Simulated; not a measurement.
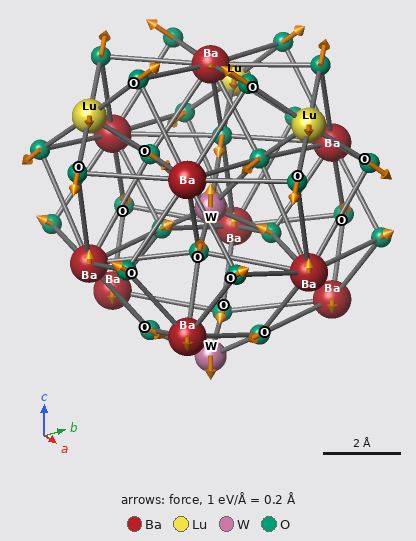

Starting geometry of solid Ba6Lu2W3O18 (set up in R-3m) with the computed forces as orange arrows. A ball-and-stick model of the atoms within 5.0 Å of the atom that moves most (axes of the conventional cell (3 times the calculation's cell)), seen slightly off an axis. Lengths and directions refer to the drawn axes.

Level of theory: DFT, PBE, plane-wave PAW, default files, scalar-relativistic. (plane-wave cutoff 420 eV; k-point mesh 4 × 4 × 4; occupations fermi dirac; smearing width 0.02 eV; no spin polarisation; atoms relaxed in a fixed cell; force threshold 0.02 eV/Å; at most 60 steps)

**Is this structure relaxed? If not, where do the atoms go?**

It isn't relaxed: the largest force vector, on O atoms, is 4.64 eV/Å. The atoms end up moving mostly along the starting forces (cosine between the two patterns 0.90). Over 5 accepted moves (7 points after the start) the energy falls by 5.295 eV per cell of the calculation. The largest force component goes from 3.8 to 0.012 eV/Å. The line search rejected the trial step at point 2 of the run, counted from 0. 1 step only repeated the SCF at the same geometry. The largest moves, 0.17 Å, are those of W atoms. By element the largest moves are W 0.17 Å, Ba 0.15 Å, O 0.13 Å, Lu 0.08 Å. The lattice vectors keep their values. Among the contacts that change: O–W 2.287 → 2.045 Å, Ba–O 2.556 → 2.788 Å, Lu–O 2.094 → 2.253 Å, Ba–O 2.854 → 2.721 Å. Among the angles between lasting bonds that change: Ba–O–W 78.5° → 85.1°, O–W–O 163.5° → 169.2°, Ba–O–Lu 93.1° → 87.4°. The space group stays R-3m (No. 166).

Run time: the run behind this (29 atoms in its input) took 13 min on one thread of Arm Neoverse V2. The command was `dft run input.yaml --threads 1 --pin off --max-ram 3072MiB --backend cpu --events-out ev --progress --plain --runs-dir out`. The host was shared, and the program was a development build.
